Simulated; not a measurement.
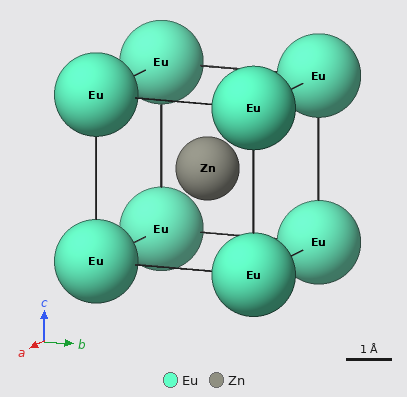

We look at a spheres-only model of the crystal slightly off an axis. The edges of the conventional unit cell are marked. Cell: a = 3.80 Å, b = 3.80 Å, c = 3.80 Å, α = 90.00°, β = 90.00°, γ = 90.00°.

The geometry is that of a structure as deposited in the Crystallography Open Database, scaled to 99.8 % of the listed volume, without relaxation. It was run through an electronic-structure code as a DFT input.

Q: Notes on the structure:

A: Chemical formula EuZn. The lattice is primitive cubic and the space group Pm-3m (No. 221). It belongs to the family called caesium chloride (CsCl, B2) type. Cell content 1 Eu, 1 Zn; Z = 1. Each Eu atom is coordinated by eight Zn in a cubic arrangement at about 3.3 Å. Zn is coordinated by eight Eu in a cubic arrangement at about 3.3 Å.

Theory: DFT, PAW plane waves, PBE. Numerical settings: a basis cut at 420 eV, k-points about 0.24 Å⁻¹ apart, Fermi-Dirac smearing of 0.1 eV, collinear spins.

Q: Which atoms carry magnetic moments in this run, and how do they order?

A: The state reached is ferromagnetic. Sizes: Eu 6.8 μB; net moment 14.1 μB in the run's cell of 4 atoms.

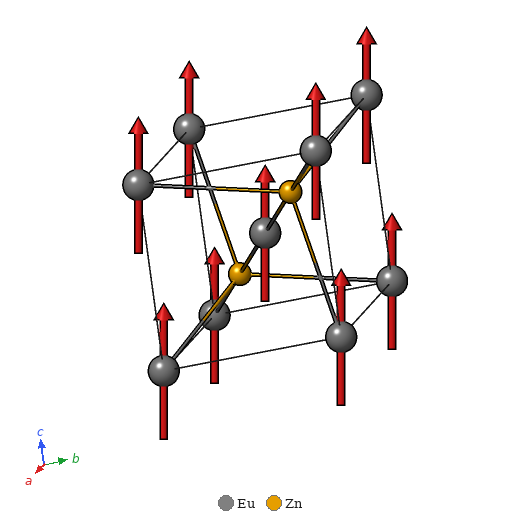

Site moments above 0.25 μB as arrows, small induced ones on non-metal atoms left out (red along the largest or up, blue against, purple across). The run's cell of 4 atoms is drawn, so axes and origin can differ from the first picture.

Q: What is the electronic character?

A: A metal: bands cross the Fermi level.

Q: What are the atomic charges by Bader's partition?

A: Eu +1.01 e; Zn -1.01 e.

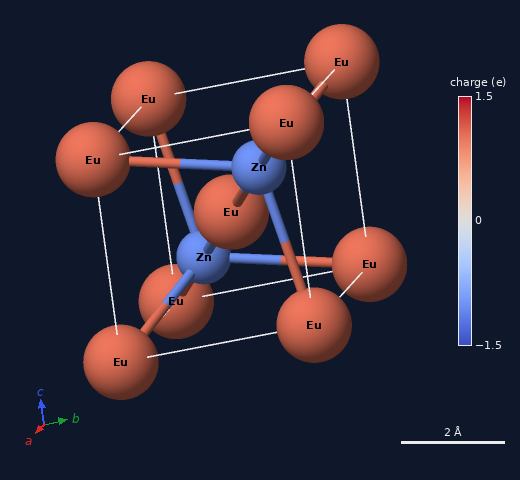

The atoms coloured by those charges. The run's cell of 4 atoms is drawn, so axes and origin can differ from the first picture.

Q: Does the calculation find this structure at rest?

A: No. All forces vanish to within 0.01 eV/Å. The pressure is -1.5 GPa, so the cell would contract.

Run time: the run behind this (4 atoms in its input) took 29 s on one thread (processor not recorded). The program was a development build.
